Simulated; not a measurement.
# Zn2InGaO5: field-gradient calculation (part 2 of 2)

Zn2InGaO5 (18 atoms in the cell); DFT, PBE, plane waves, PAW, no spin polarisation; cutoff 420 eV, 7×7×1 k-mesh, Fermi–Dirac smearing of 0.02 eV. The structure derives from a Materials Project entry. Some settings of this run were made unusual or wrong on purpose.

Geometry of the input (Å; fractional positions):
```
3.3461  0.0000  0.0000
-1.6731  2.8978  0.0000
0.0000  0.0000  22.7455
Zn 0.3333  0.6667  0.6354
Zn 0.3333  0.6667  0.8646
Zn 0.6667  0.3333  0.1354
Zn 0.6667  0.3333  0.3646
In 0.0000  0.0000  0.5000
In 0.0000  0.0000  0.0000
Ga 0.0000  0.0000  0.7500
Ga 0.0000  0.0000  0.2500
O  0.3333  0.6667  0.5481
O  0.0000  0.0000  0.6622
O  0.3333  0.6667  0.7500
O  0.0000  0.0000  0.8378
O  0.3333  0.6667  0.9519
O  0.6667  0.3333  0.0481
O  0.0000  0.0000  0.1622
O  0.6667  0.3333  0.2500
O  0.0000  0.0000  0.3378
O  0.6667  0.3333  0.4519
```

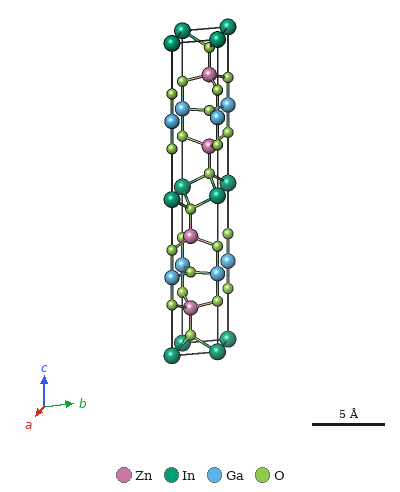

Fig. 1: The structure (ball-and-stick view of the cell of the calculation, seen slightly off an axis).

## Output, continued
```
--- PAW observables at the nuclei: V_zz in 10²¹ V/m², potentials from the cell's mean, atoms counted from 1 ---
  atom   1  Zn V_zz =    -0.618149   η = 0.0000   by run symmetry: allowed   C_q = -1.8235 MHz
            electrostatic potential = -3945.693920 V   contact ρ = 166589.107367 e/Å³
  atom   2  Zn V_zz =    -0.618149   η = 0.0000   by run symmetry: allowed   C_q = -1.8235 MHz
            electrostatic potential = -3945.693920 V   contact ρ = 166589.107367 e/Å³
  atom   3  Zn V_zz =    -0.618149   η = 0.0000   by run symmetry: allowed   C_q = -1.8235 MHz
            electrostatic potential = -3945.693920 V   contact ρ = 166589.107367 e/Å³
  atom   4  Zn V_zz =    -0.618149   η = 0.0000   by run symmetry: allowed   C_q = -1.8235 MHz
            electrostatic potential = -3945.693920 V   contact ρ = 166589.107367 e/Å³
  atom   5  In V_zz =    +7.078379   η = 0.0000   by run symmetry: allowed   C_q = +132.1312 MHz
            electrostatic potential = -7938.812952 V   contact ρ = 1132929.183480 e/Å³
  atom   6  In V_zz =    +7.078379   η = 0.0000   by run symmetry: allowed   C_q = +132.1312 MHz
            electrostatic potential = -7938.812952 V   contact ρ = 1132929.183480 e/Å³
  atom   7  Ga V_zz =    -4.813293   η = 0.0000   by run symmetry: allowed   C_q = -12.4532 MHz
            electrostatic potential = -4132.498542 V   contact ρ = 187386.185634 e/Å³
  atom   8  Ga V_zz =    -4.813293   η = 0.0000   by run symmetry: allowed   C_q = -12.4532 MHz
            electrostatic potential = -4132.498542 V   contact ρ = 187386.185634 e/Å³
  atom   9  O  V_zz =    +1.103452   η = 0.0000   by run symmetry: allowed   C_q = -0.6825 MHz
            electrostatic potential = -624.798689 V   contact ρ = 2158.040809 e/Å³
  atom  10  O  V_zz =    +1.355208   η = 0.0000   by run symmetry: allowed   C_q = -0.8382 MHz
            electrostatic potential = -624.723681 V   contact ρ = 2157.336784 e/Å³
  atom  11  O  V_zz =   -10.436678   η = 0.0000   by run symmetry: allowed   C_q = +6.4553 MHz
            electrostatic potential = -624.264885 V   contact ρ = 2156.979454 e/Å³
  atom  12  O  V_zz =    +1.355208   η = 0.0000   by run symmetry: allowed   C_q = -0.8382 MHz
            electrostatic potential = -624.723681 V   contact ρ = 2157.336784 e/Å³
  atom  13  O  V_zz =    +1.103452   η = 0.0000   by run symmetry: allowed   C_q = -0.6825 MHz
            electrostatic potential = -624.798689 V   contact ρ = 2158.040809 e/Å³
  atom  14  O  V_zz =    +1.103452   η = 0.0000   by run symmetry: allowed   C_q = -0.6825 MHz
            electrostatic potential = -624.798689 V   contact ρ = 2158.040809 e/Å³
  atom  15  O  V_zz =    +1.355208   η = 0.0000   by run symmetry: allowed   C_q = -0.8382 MHz
            electrostatic potential = -624.723681 V   contact ρ = 2157.336784 e/Å³
  atom  16  O  V_zz =   -10.436678   η = 0.0000   by run symmetry: allowed   C_q = +6.4553 MHz
            electrostatic potential = -624.264885 V   contact ρ = 2156.979454 e/Å³
  atom  17  O  V_zz =    +1.355208   η = 0.0000   by run symmetry: allowed   C_q = -0.8382 MHz
            electrostatic potential = -624.723681 V   contact ρ = 2157.336784 e/Å³
  atom  18  O  V_zz =    +1.103452   η = 0.0000   by run symmetry: allowed   C_q = -0.6825 MHz
            electrostatic potential = -624.798689 V   contact ρ = 2158.040809 e/Å³
--- Band table (eV; the first three rows and the last of 8) ---
  k-point 0: bands = ["-11.1758", "-11.1748", "-10.1196", "-10.1033", "-9.6731", "-9.6117", "-9.5828", "-9.5438", "-9.0208", "-9.0129", "-6.0682", "-6.0682", "-6.0682", "-6.0682", "-5.6598", "-5.6598", "-5.6598", "-5.6598", "-5.2152", "-5.2044", "-5.1697", "-5.1697", "-5.1697", "-5.1697", "-5.0795", "-5.0693", "-4.8479", "-4.8479", "-4.8479", "-4.8479", "2.0047", "2.1424", "2.2429", "2.4523", "2.4523", "2.4525", "2.4525", "2.4889", "2.4889", "2.4891", "2.4891", "2.5830", "2.7529", "3.0017", "3.3975", "3.3975", "3.4115", "3.4115", "3.4115", "3.4115", "3.4260", "3.4260", "3.6719", "3.6899", "4.9319", "4.9319", "4.9343", "4.9343", "5.0945", "5.2770", "5.3992", "6.0674", "6.2469", "6.2469", "6.2568", "6.2568", "6.2719", "6.7511", "6.7511", "6.7631", "6.7631", "6.9986", "7.3464", "7.3464", "7.3465", "7.3465", "7.3839", "7.3839", "7.3876", "7.3876", "8.5513", "9.5045", "9.7265", "10.8734", "11.5482", "12.2281", "12.4683", "12.5425", "13.2320", "13.3771", "17.2865", "17.5168", "17.5168", "17.5174", "17.5174", "17.5898", "17.6894", "17.9752"]
  k-point 1: bands = ["-11.0634", "-11.0626", "-9.9936", "-9.9803", "-9.6068", "-9.5835", "-9.5151", "-9.5144", "-9.1120", "-9.1014", "-6.0298", "-6.0298", "-6.0269", "-6.0269", "-5.6781", "-5.6780", "-5.6625", "-5.6625", "-5.2107", "-5.2062", "-5.1120", "-5.1120", "-5.0627", "-5.0584", "-5.0263", "-5.0223", "-4.8524", "-4.8524", "-4.8113", "-4.8108", "2.0334", "2.2177", "2.2384", "2.3232", "2.3537", "2.4422", "2.4638", "2.5135", "2.5140", "2.5621", "2.5625", "2.6205", "2.7103", "2.7169", "3.2438", "3.3206", "3.3719", "3.3891", "3.4055", "3.4062", "3.4235", "3.4325", "3.6005", "3.8357", "4.2831", "4.6932", "4.6942", "4.6970", "4.9192", "5.1492", "5.2321", "5.3562", "6.0095", "6.0239", "6.0460", "6.0534", "6.2875", "6.4932", "6.5095", "6.6712", "6.7039", "6.7311", "6.8750", "7.0616", "7.1666", "7.1929", "7.2022", "7.2328", "7.2717", "7.2917", "9.7334", "10.2544", "10.4335", "11.3235", "11.9679", "12.6538", "12.8518", "13.0391", "13.9471", "14.0864", "16.3384", "16.4372", "17.2999", "17.3637", "18.0142", "18.0469", "18.0480", "18.0646"]
  k-point 2: bands = ["-10.7957", "-10.7954", "-9.7131", "-9.7125", "-9.5285", "-9.4671", "-9.4567", "-9.3645", "-9.2716", "-9.2398", "-5.9312", "-5.9312", "-5.8899", "-5.8898", "-5.7195", "-5.7195", "-5.6685", "-5.6685", "-5.2315", "-5.2301", "-5.0607", "-5.0597", "-5.0282", "-5.0281", "-4.9109", "-4.9098", "-4.8099", "-4.8099", "-4.4882", "-4.4876", "1.4907", "1.4932", "2.0676", "2.2469", "2.3065", "2.3788", "2.5661", "2.5714", "2.6217", "2.6358", "2.6384", "2.7302", "2.7329", "2.9498", "3.0926", "3.2181", "3.2446", "3.2608", "3.3263", "3.3935", "3.4110", "3.4176", "3.4385", "3.8698", "3.9719", "4.2161", "4.2261", "4.3947", "4.4168", "4.6718", "4.7209", "4.8737", "5.0208", "5.2376", "5.5125", "5.5385", "5.6411", "5.9771", "6.2610", "6.4341", "6.5215", "6.6088", "6.6211", "6.7570", "6.8496", "6.8572", "6.9919", "7.0033", "7.1386", "7.1637", "11.4847", "11.7077", "11.7766", "12.2029", "12.7850", "13.3121", "13.4542", "13.7414", "15.0318", "15.3498", "15.5422", "15.7998", "16.3888", "16.4768", "16.8892", "17.1245", "17.4614", "17.7691"]
  k-point 7: bands = ["-10.4694", "-10.4694", "-9.4717", "-9.4622", "-9.4457", "-9.4243", "-9.3951", "-9.3819", "-9.2108", "-9.2095", "-5.8489", "-5.8489", "-5.7454", "-5.7454", "-5.6960", "-5.6960", "-5.6087", "-5.6085", "-5.2696", "-5.2695", "-4.9718", "-4.9718", "-4.9212", "-4.9212", "-4.8408", "-4.8406", "-4.5831", "-4.5831", "-4.3164", "-4.3163", "0.8789", "0.8858", "1.9774", "1.9810", "2.2336", "2.3661", "2.6755", "2.6961", "2.8027", "2.8040", "2.8617", "2.8753", "2.9301", "2.9819", "3.0137", "3.0243", "3.1411", "3.2355", "3.2528", "3.2665", "3.3407", "3.5049", "3.5328", "3.5576", "3.5738", "3.6249", "3.7124", "3.9095", "3.9414", "4.0187", "4.1722", "4.3940", "4.5509", "4.7261", "4.8695", "5.2426", "5.3612", "5.3801", "5.4074", "5.5635", "5.5851", "5.6807", "6.2544", "6.2885", "6.4172", "6.4812", "6.7489", "6.8654", "7.0982", "7.1918", "13.5829", "13.5862", "14.3363", "14.3898", "14.8586", "14.8591", "14.8996", "14.9867", "15.3303", "15.3734", "15.9801", "16.0122", "16.0278", "16.0779", "16.5553", "16.8455", "16.8485", "16.9660"]
--- Löwdin populations: 18 sites ---
  site symbol       q [e]
     0     Zn     10.5340
     1     Zn     10.5340
     2     Zn     10.5340
     3     Zn     10.5340
     4     In     11.9057
     5     In     11.9057
     6     Ga     12.0855
     7     Ga     12.0855
     8      O      6.8559
     9      O      7.0449
    10      O      6.6933
    11      O      7.0449
    12      O      6.8559
    13      O      6.8559
    14      O      7.0449
    15      O      6.6933
    16      O      7.0449
    17      O      6.8559
  spilling = 0.005576 (of n_electrons = 160.000000)
```

## File populations.tsv
```
# site	symbol	l	j	q
# orbitals = lowdin
# n_electrons = 160.000000
# spilling = 0.005576
0	Zn	0_4S	-	0.556188
0	Zn	2_3D	-	9.977783
1	Zn	0_4S	-	0.556188
1	Zn	2_3D	-	9.977783
2	Zn	0_4S	-	0.556188
2	Zn	2_3D	-	9.977783
3	Zn	0_4S	-	0.556188
3	Zn	2_3D	-	9.977783
4	In	0_5S	-	0.725172
4	In	1_5P	-	1.188723
4	In	2_4D	-	9.991782
5	In	0_5S	-	0.725172
5	In	1_5P	-	1.188723
5	In	2_4D	-	9.991782
6	Ga	0_4S	-	0.781802
6	Ga	1_4P	-	1.315071
6	Ga	2_3D	-	9.988615
7	Ga	0_4S	-	0.781802
7	Ga	1_4P	-	1.315071
7	Ga	2_3D	-	9.988615
8	O	0_2S	-	1.763289
8	O	1_2P	-	5.092646
9	O	0_2S	-	1.807110
9	O	1_2P	-	5.237745
10	O	0_2S	-	1.673641
10	O	1_2P	-	5.019626
11	O	0_2S	-	1.807110
11	O	1_2P	-	5.237745
12	O	0_2S	-	1.763289
12	O	1_2P	-	5.092646
13	O	0_2S	-	1.763289
13	O	1_2P	-	5.092646
14	O	0_2S	-	1.807110
14	O	1_2P	-	5.237745
15	O	0_2S	-	1.673641
15	O	1_2P	-	5.019626
16	O	0_2S	-	1.807110
16	O	1_2P	-	5.237745
17	O	0_2S	-	1.763289
17	O	1_2P	-	5.092646
```

## What the run reported

```json
{"quantity": "outcome", "value": "converged"}
{"quantity": "space group (tolerance 0.01 Å)", "value": "P6₃/mmc (194)"}
{"quantity": "electrons treated", "value": "160"}
{"quantity": "free energy", "value": "−37715.8981 eV"}
{"quantity": "Fermi energy", "value": "7.984 eV"}
{"quantity": "gap on the k-point mesh", "value": "1.16 eV"}
{"quantity": "pressure", "value": "−0.53 GPa"}
{"quantity": "field gradient V_zz (10²¹ V/m²)", "value": "Zn −0.62, Zn −0.62, Zn −0.62, Zn −0.62, In 7.08, In 7.08, Ga −4.81, Ga −4.81 (the first 8 of 18 sites)"}
{"quantity": "largest force (length of the vector)", "value": "0.030 eV/Å"}
{"quantity": "wall time", "value": "23 s"}
{"quantity": "peak memory", "value": "0.67 GiB"}
```

This input holds a deliberate fault: an extremely tight threshold (`scf.convergence.dr2_threshold`). The threshold was met all the same, at the cost of more iterations. Warnings of the run: the field gradients leave out spin–orbit coupling.

Hardware used for the timed run behind this: one thread of Arm Neoverse V2. The host was shared, and the program was a development build.
